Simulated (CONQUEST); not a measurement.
**Energy of Nb along an even scaling of the cell**

System: Nb (Im-3m, 2 atoms in the cell).
Method: Kohn-Sham DFT of a periodic cell, PBEsol, PseudoDojo NC PBEsol, no spin polarisation (CONQUEST 1.3).

The 7 runs differ only in the geometry, by an even scaling of the cell at fixed fractional positions. The structure derives from an entry of the Crystallography Open Database.

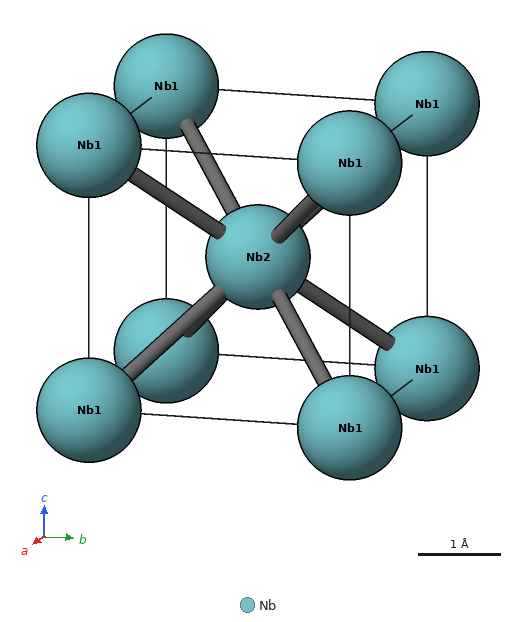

Figure 1. The structure of run 4 (ball-and-stick view of the cell of the calculation, seen slightly off an axis; atoms are numbered from 1 in the order of the input). An atom can appear more than once, as a periodic image.

**Input of run 4**
```
IO.Title Nb
IO.Coordinates coords.dat
IO.FractionalAtomicCoords T
IO.Iprint 2
IO.Iprint_init 1
General.NumberOfSpecies 1
General.PseudopotentialType hamann
AtomMove.TypeOfRun static
AtomMove.FullStress T
Grid.PointsAlongX 32
Grid.PointsAlongY 32
Grid.PointsAlongZ 32
DM.SolutionMethod diagon
Diag.MPMesh T
Diag.GammaCentred T
Diag.MPMeshX 8
Diag.MPMeshY 8
Diag.MPMeshZ 8
Diag.kT 0.00183747
minE.SCTolerance 1e-6
SC.MaxIters 100
IO.AtomChargeOutput T
%block ChemicalSpeciesLabel
1 92.910 Nb
%endblock
```

Command:
```bash
OMP_NUM_THREADS=1 Conquest
```

Lattice vectors (Å) and fractional positions of run 4:
```
   3.327900    0.000000    0.000000
   0.000000    3.327900    0.000000
   0.000000    0.000000    3.327900
Nb  0.000000  0.000000  0.000000
Nb  0.500000  0.500000  0.500000
```

Run 2 has the same physical settings and fractional positions; its lattice vectors (Å) are:
```
   3.282923    0.000000    0.000000
   0.000000    3.282923    0.000000
   0.000000    0.000000    3.282923
```

**Results, with one run withheld**

```csv
run,volume per atom (Å³),"free energy per atom, from the lowest run given (meV)",pressure (GPa)
1,17.322,0.00,3.44
2,17.691,?,?
3,18.060,1.53,−3.69
4,18.428,15.41,−7.62
5,18.797,35.73,−9.85
6,19.165,61.91,−13.53
7,19.534,95.17,−15.44
```

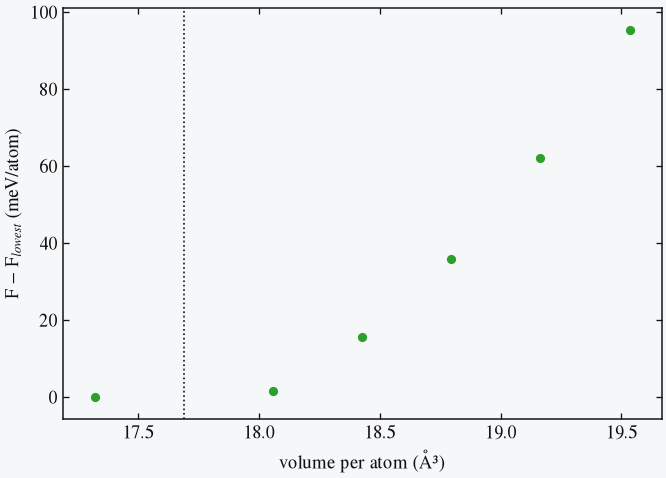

Figure 2. Free energy per atom of the runs given; the dotted line marks run 2.

Estimate the energy of run 2 from the others.

A cubic polynomial in V^(−2/3) (the Birch–Murnaghan form), fitted to the 6 runs given, misses them by at most 0.43 meV per atom. With x = V^(−2/3) − 0.14282 Å⁻², it reads F = 19.926 − 9965.6 x + 1.0535e+06 x² + 3.7867e+05 x³ (meV per atom). At run 2 it gives −3.54 meV per atom, and the run itself gives −3.16. The slope of the fit gives a pressure −dF/dV of −0.47 GPa there, and the run prints −0.57 GPa. The two needn't agree exactly: the fit is approximate, and the printed stress carries an error of its own. The fit has its minimum at 17.646 Å³ per atom, where V d²F/dV² gives 186 GPa: the bulk modulus at this level, since symmetry fixes the shape and the positions.

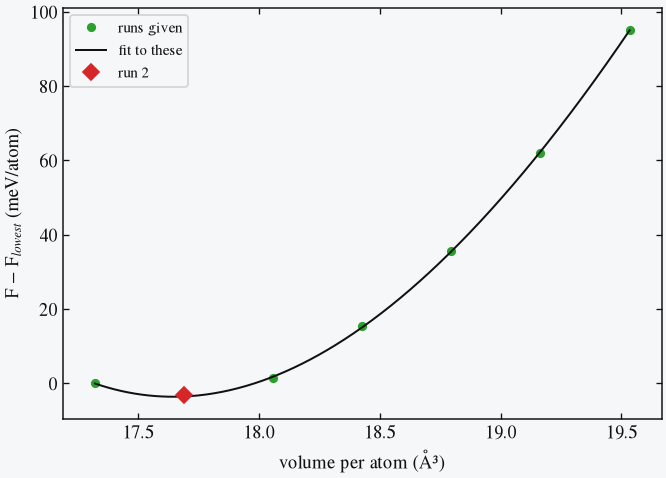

Figure 3. The fit and the withheld run.

**Some lines of the output (run 2)**
```
[...]
          DFT Total Energy                 :      -124.451145470696517 Ha
          Free Energy (E-TS)               :      -124.481605043014369 Ha
          DFT Total Energy                 :      -124.478491062529244 Ha
          Free Energy (E-TS)               :      -124.480095115018827 Ha
          DFT Total Energy                 :      -124.479346248935315 Ha
          Free Energy (E-TS)               :      -124.480053305465546 Ha
          DFT Total Energy                 :      -124.479351059296221 Ha
          Free Energy (E-TS)               :      -124.480052886123673 Ha
          DFT Total Energy                 :      -124.479350783113389 Ha
          Free Energy (E-TS)               :      -124.480052969802315 Ha
          DFT Total Energy                 :      -124.479350843966955 Ha
      | Free Energy as E-TS      =      -124.480052969802315 Ha
      |* DFT total energy        =      -124.479350843966955 Ha
    force: Average pressure:     -0.57201371 GPa
```

Notes: With a small basis of atomic orbitals these values can differ much from converged plane-wave results.

Timing: 7 timed runs behind this (PBEsol equation of state) took 1.7 to 2.1 min of wall time each (median 2 min), on one thread of AMD EPYC 7R43 (Zen 3). The hosts were shared with other jobs.
